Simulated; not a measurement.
System: LaTl₃, space group Pm-3m (No. 221).

Structure:
```cif
data_structure
_symmetry_space_group_name_H-M 'P 1'
_symmetry_Int_Tables_number 1
_cell_length_a 4.7990
_cell_length_b 4.7990
_cell_length_c 4.7990
_cell_angle_alpha 90.000
_cell_angle_beta 90.000
_cell_angle_gamma 90.000
_cell_volume 110.52
loop_
_atom_site_label
_atom_site_type_symbol
_atom_site_fract_x
_atom_site_fract_y
_atom_site_fract_z
_atom_site_occupancy
La1 La 0.00000 0.00000 0.00000 1
Tl1 Tl 0.00000 0.50000 0.50000 1
Tl2 Tl 0.50000 0.00000 0.50000 1
Tl3 Tl 0.50000 0.50000 0.00000 1
```

Input of one of the runs behind the figure:
```
crystal:
  lattice:
    - [4.8149436387, 0.0, 0.0]
    - [0.0, 4.8149436387, 0.0]
    - [0.0, 0.0, 4.8149436387]
  atoms:
    - { symbol: La, position: [0.0, 0.0, 0.0] }
    - { symbol: Tl, position: [0.0, 0.5, 0.5] }
    - { symbol: Tl, position: [0.5, 0.0, 0.5] }
    - { symbol: Tl, position: [0.5, 0.5, 0.0] }
kpoints:
  mp_grid: { grid: [8, 8, 8] }
scf:
  occupations: { method: fermi_dirac, width: 0.05 }
hamiltonian:
  xc: pbesol
  pseudopotentials: { kind: paw }
output:
  forces: true
  stress: true
  eigenvalues: true
  efg: { contact_densities: true }
  write_density: true
  write_potential: true
  elf: true
  volumetric_format: npy
```

Launched with:
```bash
dft run input.yaml --threads 1 --pin off --max-ram 4096MiB --backend cpu --events-out ev --progress --plain --runs-dir out
```

Computed with an electronic-structure code: periodic Kohn-Sham DFT of a crystal at fixed atoms, scaled to the stated factor times the given cell; pressure positive in compression. Level: PBEsol, no spin-orbit coupling.

- method: frozen-core PAW
- relativity: scalar
- k mesh: 8×8×8
- occupations: Fermi–Dirac
- smearing width: 0.05 eV
- wave cutoff: 420 eV
- PAW set: soft_2

V(given) is 27.63 Å³/atom.

Describe the result: the pressure and largest field gradient Vzz against V/V(given). The V/V(given) takes the values 0.94, 0.96, 0.98, 0.99, 1.01, 1.02, 1.04, 1.06.

The pressure falls from 3.681 GPa at V/V(given) 0.94 to −2.839 GPa at 1.06, and changes sign near 1.00. The largest field gradient Vzz falls from 26.636 1e21 V/m² at V/V(given) 0.94 to 24.790 1e21 V/m² at 1.06. The volume at zero pressure from a fit of the pressures is 27.5 Å³/atom. The bulk modulus from that fit is 54 GPa.

```json
{"V/V(given)": "0.94", "pressure (GPa)": "3.681", "largest field gradient Vzz (1e21 V/m²)": "26.636"}
{"V/V(given)": "0.96", "pressure (GPa)": "2.236", "largest field gradient Vzz (1e21 V/m²)": "26.295"}
{"V/V(given)": "0.98", "pressure (GPa)": "0.958", "largest field gradient Vzz (1e21 V/m²)": "25.968"}
{"V/V(given)": "0.99", "pressure (GPa)": "0.375", "largest field gradient Vzz (1e21 V/m²)": "25.810"}
{"V/V(given)": "1.01", "pressure (GPa)": "-0.688", "largest field gradient Vzz (1e21 V/m²)": "25.503"}
{"V/V(given)": "1.02", "pressure (GPa)": "-1.173", "largest field gradient Vzz (1e21 V/m²)": "25.354"}
{"V/V(given)": "1.04", "pressure (GPa)": "-2.058", "largest field gradient Vzz (1e21 V/m²)": "25.066"}
{"V/V(given)": "1.06", "pressure (GPa)": "-2.839", "largest field gradient Vzz (1e21 V/m²)": "24.790"}
```

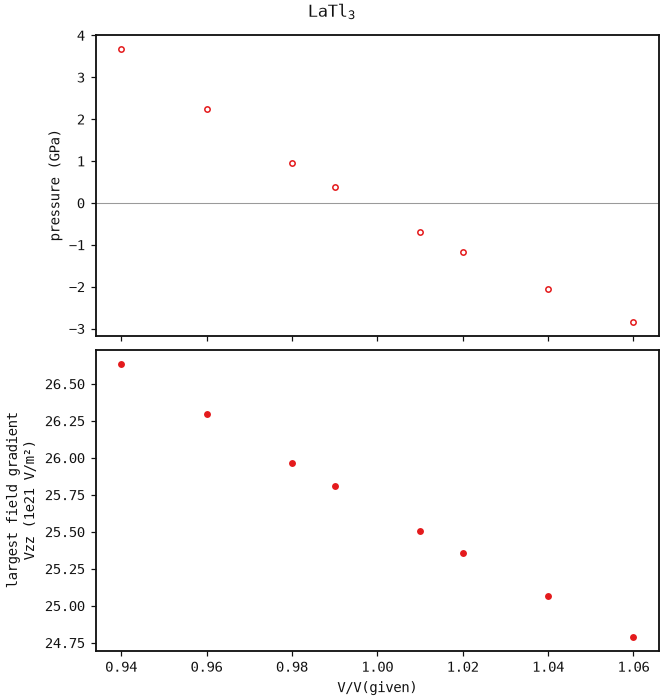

Limits of the calculation: PAW files made with PBE; field gradient without spin-orbit coupling on heavy atoms; no gap: field gradients move with the k mesh; no spin-orbit coupling on heavy atoms.

Timing: 8 timed runs behind this (inputs of 4 atoms) took 7.1 to 11 s of wall time each (median 9.7 s), on one thread of Arm Neoverse V1 or Arm Neoverse V2. The hosts were shared with other jobs. The program was a development build.
